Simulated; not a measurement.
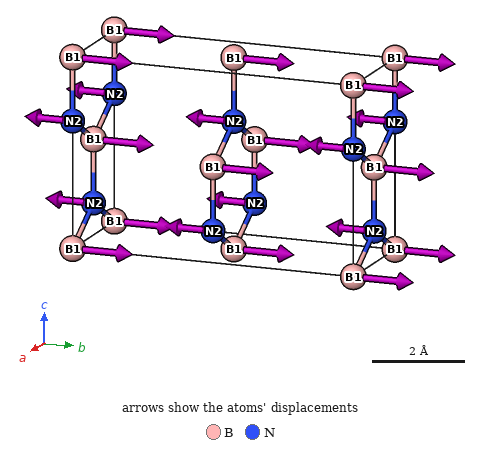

The lowest optical mode of solid BN, space group Fmm2 (No. 42), at the zone centre. The purple arrows are the displacements of the atoms (eigenvector over the root of the mass), of arbitrary overall length and sign. Style: ball-and-stick. Shown: the conventional cell (4 times the calculation's cell), slightly off an axis. Lengths and directions refer to the drawn axes.

The calculation used DFT LDA, scalar-relativistic, plane waves, PAW.

The input:
```yaml
crystal:
  lattice:
    - [0.0, 3.2774351634, 2.153315492]
    - [1.2451253331, 0.0, 2.153315492]
    - [1.2451253331, 3.2774351634, 0.0]
  atoms:
    - { symbol: B, position: [0.0001256878, 0.0001256878, 0.9998743122] }
    - { symbol: "N", position: [0.6665743022, 0.6665743022, 0.3334256978] }
basis:
  ecutwfc: 420
kpoints:
  mp_grid: { grid: [12, 12, 12] }
hamiltonian:
  xc: lda
scf:
  occupations: { method: fixed }
output:
  eigenvalues: true
phonons:
  method: dfpt
  dielectric: true
  rigid_motions: translations
  eigenvectors: true
```

Frequencies are those without the non-analytic (LO–TO) term.

**Is this crystal at a minimum with respect to the drawn distortion?**

Yes: this softest mode has a real frequency, and so have all others here. That speaks for this wave vector alone: the rest of the zone isn't judged here. This is the B₂ mode at 763 cm⁻¹, the lowest optical level, infrared- and Raman-active by symmetry. The B sublattice moves against the N sublattice, along b; the B–N bond lengths don't change to first order, so for these it is a bending, tilting or sliding motion; the kinetic energy is shared as B 56 %, N 44 %. Its infrared intensity is 2 (D/Å)²/amu.

Timing: a run of the LDA phonon calculation behind this took 48 s of wall time on one thread of AMD EPYC 9R45 (Zen 5), with a peak memory of 0.72 GiB. The command was `dft run input.yaml --threads 1 --pin off --max-ram 3072MiB --backend cpu --events-out ev --progress --plain --runs-dir out`. The host was shared, so the time is rough. The program was a development build.
